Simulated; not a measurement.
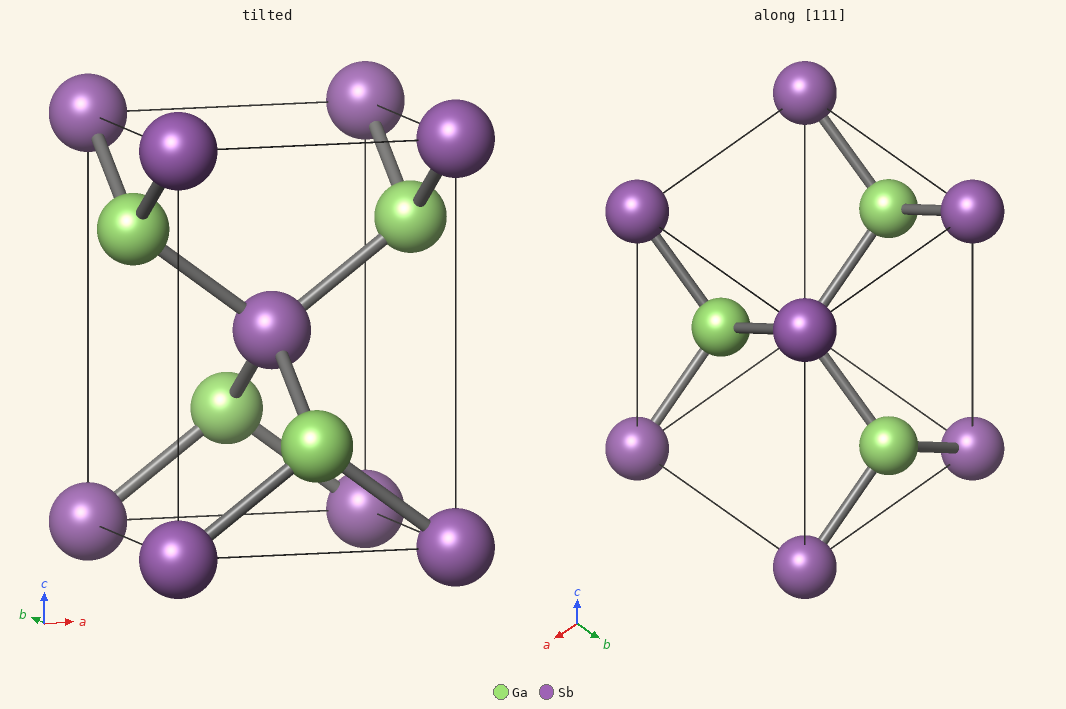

This ball-and-stick model is shown slightly off an axis and along [111]. The edges of the conventional unit cell are marked. Cell: a = 4.326 Å, b = 4.326 Å, c = 6.118 Å, α = 90.00°, β = 90.00°, γ = 90.00°.

- The material is GaSb.
- It is body-centred orthorhombic, space group Imm2 (No. 44).
- Counting shared atoms by their share gives 2 Ga, 2 Sb, or 4 atoms.
- The neighbours of Ga are four Sb in a tetrahedral arrangement at about 2.6 to 2.7 Å. About every Sb there are four Ga in a tetrahedral arrangement at about 2.6 to 2.7 Å.
- The bonds build a three-dimensional framework.

The initial geometry was a structure as deposited in the Crystallography Open Database. The cell was then strained or its atoms displaced on purpose. The program was used for an electronic-structure calculation on it.

Run time: the PBEsol single point behind this (2 atoms in its input) took 44 s on one thread of Intel Xeon at 2.7 GHz, with a peak memory of 0.73 GiB. The host was shared with other jobs. The program was a development build.
